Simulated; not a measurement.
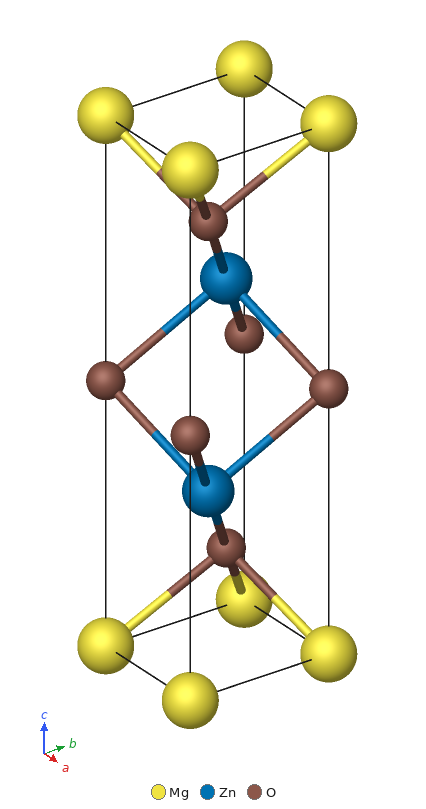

This ball-and-stick model is shown slightly off an axis. The wireframe shows the conventional unit cell. Cell: a = 3.05 Å, b = 3.05 Å, c = 7.44 Å, α = 90.00°, β = 90.00°, γ = 120.00°.

The initial geometry was a structure listed in the Materials Project. Earlier steps of the study, as a rule a relaxation of our own, may have changed the cell and positions, so they can lie some per cent off the listed ones. The program was used for an electronic-structure calculation on it.

**Characterise what is shown.**

The compound is MgZn2O3. It belongs to space group P-3m1 (No. 164) and has a primitive hexagonal lattice. The cell comprises 1 formula unit: 1 Mg, 2 Zn, 3 O. The coordination shell of Mg holds six O in an octahedral arrangement at about 2.1 Å. Around each Zn lie six O in an octahedral arrangement at about 2.2 Å. O takes two kinds of site: 2d with three Mg and three Zn in an octahedral arrangement (about 2.1 Å to Mg, 2.2 Å to Zn); 1b with six Zn in an octahedral arrangement at about 2.2 Å. The bonds build a three-dimensional framework.

Calculation details: unnamed code, DFT PBE, scalar-relativistic, plane waves, PAW; 420 eV cutoff, a 12×12×4 mesh of k-points, Gaussian smearing of 0.02 eV, no spin polarisation.

**Is it conducting or gapped at this level?**

A semiconductor at this level, with a gap of 1.74 eV, direct.

**How are the electrons shared out in a Bader analysis?**

Mg +1.72 e; Zn +1.25 e; O -1.48 to -1.26 e.

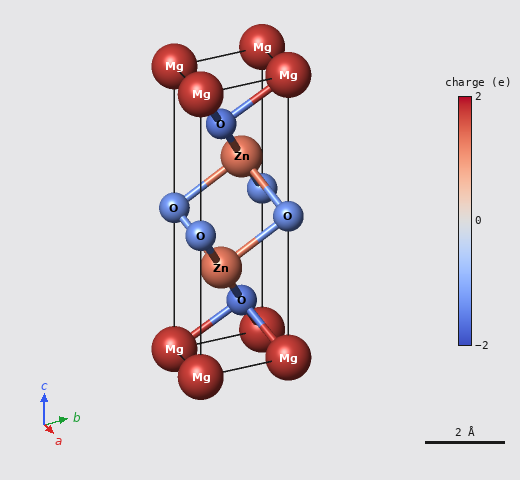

The atoms coloured by those charges. The run's cell of 6 atoms is drawn.

**Does the calculation find this structure at rest?**

Yes. All forces vanish to within 0.01 eV/Å. The pressure is 0.0 GPa, close to zero.

Run time: the PBE single point behind this (6 atoms in its input) took 83 s of wall time on one thread of AMD EPYC 7R43 (Zen 3), with a peak memory of 0.57 GiB. The command was `dft run input.yaml --threads 1 --pin off --max-ram 2560MiB --backend cpu --events-out ev --progress --plain --runs-dir out`. The host was shared, so the time is rough. The program was a development build.
